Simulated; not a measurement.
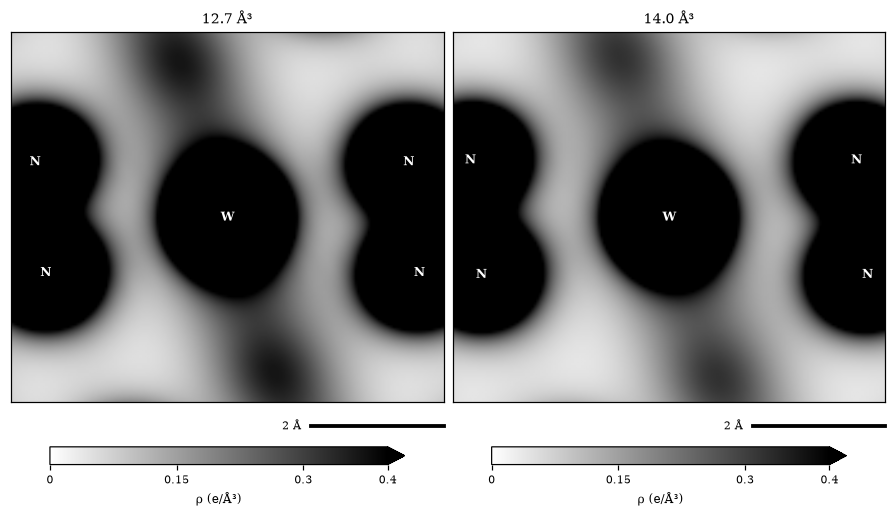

WN2. The valence charge density (pseudo) of cells scaled evenly to different volumes (given per atom above each panel), on the (101̄) plane of each (indices in the axes of the cell below), at one length scale and on one colour scale.

These are results of an electronic-structure code, DFT, LDA, PAW with the program's default frozen-core files, scalar-relativistic, not measurements.

The largest cell:

```cif
data_structure
_symmetry_space_group_name_H-M 'P 1'
_symmetry_Int_Tables_number 1
_cell_length_a 2.9467
_cell_length_b 5.8277
_cell_length_c 2.9467
_cell_angle_alpha 104.644
_cell_angle_beta 60.000
_cell_angle_gamma 104.644
_cell_volume 41.91
loop_
_atom_site_label
_atom_site_type_symbol
_atom_site_fract_x
_atom_site_fract_y
_atom_site_fract_z
_atom_site_occupancy
W1 W 0.00000 0.00000 0.00000 1
N1 N 0.17700 0.53100 0.17700 1
N2 N 0.82300 0.46900 0.82300 1
```

| volume (Å³/atom) | W–N contact in the plane (Å) | ρ at its midpoint (e/Å³) | pressure (GPa) | 
| --- | --- | --- | --- |
| 12.65 | 2.864 | 0.162 | −24.3 | 
| 13.44 | 2.922 | ? | ? | 
| 13.97 | 2.960 | 0.140 | −32.3 | 

Question: Estimate the missing row, and compare with the calculation.

Answer: Over the known rows ln ρ falls by 1.52 per Å of W–N distance (the line through the two), which gives 0.148 e/Å³ at 2.922 Å; the calculation gives 0.148 e/Å³. For the pressure, a straight line in volume between the neighbouring rows gives −29.1 GPa; the calculation gives −29.7, lower because pressure rises ever faster on compression.

Time and hardware: 3 timed runs behind this (inputs of 3 atoms) needed 17 to 18 s of wall time each, on one thread of Arm Neoverse V2. Launch command: `dft run input.yaml --threads 1 --pin off --max-ram 4096MiB --backend cpu --events-out ev --progress --plain --runs-dir out`. The hosts were shared, so the times are rough. The program was a development build.
